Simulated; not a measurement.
System: ZnO, space group P6_3mc (No. 186).

Input of the run:
```
crystal:
  lattice:
    - [3.249308, 0.0, 0.0]
    - [-1.624654, 2.8139832727, 0.0]
    - [0.0, 0.0, 5.205709]
  atoms:
    - { symbol: Zn, position: [0.6666666667, 0.3333333333, 0.0] }
    - { symbol: Zn, position: [0.3333333333, 0.6666666667, 0.5] }
    - { symbol: O, position: [0.3333333333, 0.6666666667, 0.87901] }
    - { symbol: O, position: [0.6666666667, 0.3333333333, 0.37901] }
hamiltonian:
  xc: pbe
  pseudopotentials: { kind: paw }
kpoints:
  mp_grid: { grid: [9, 9, 5] }
scf:
  occupations: { method: fixed }
output:
  eigenvalues: true
dielectric:
  method: response
```

Command:
```bash
dft run input.yaml --threads 2 --pin off --max-ram 5120MiB --backend cpu --events-out ev --progress --plain --runs-dir out
```

Method: Born effective charges by linear response at the zone centre, in units of the proton charge, Cartesian axes of the given cell; plane-wave DFT, no spin polarisation. Level: PBE.

k mesh 9×9×5; occupations fixed; potentials built-in PAW; wave cutoff 420 eV; density cutoff 1680 eV; program settings xc grid level 2, xc grid task field_response.

What does the calculation give for the mean Born effective charge of each atom? The cases: Zn 1; Zn 2; O 1; O 2.

All are equal in size, 2.13 e, and the charges add up to 0.00 e. The diagonal components of each atom differ by at most 0.05 e.

```
atom  mean Born effective charge (e)  Born charge xx (e)  Born charge zz (e)
Zn 1                            2.13               2.117               2.167
Zn 2                            2.13               2.117               2.167
 O 1                           -2.13              -2.117              -2.167
 O 2                           -2.13              -2.117              -2.167
```

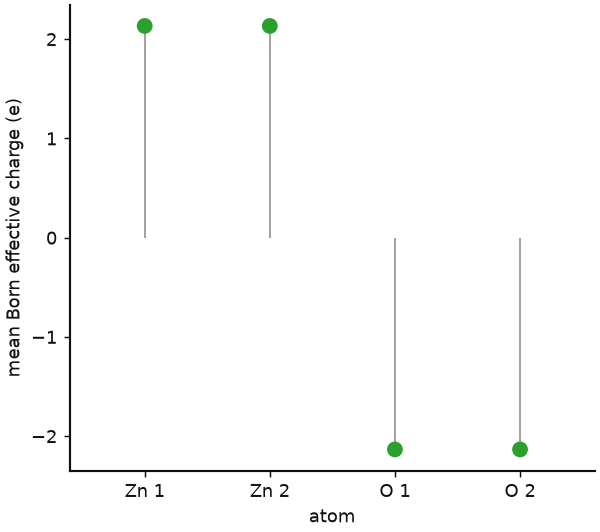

The run behind this (4 atoms in its input) needed 94 s on 2 threads of Arm Neoverse V1, with a peak memory of 1.2 GiB. The host was shared, and the program was a development build.
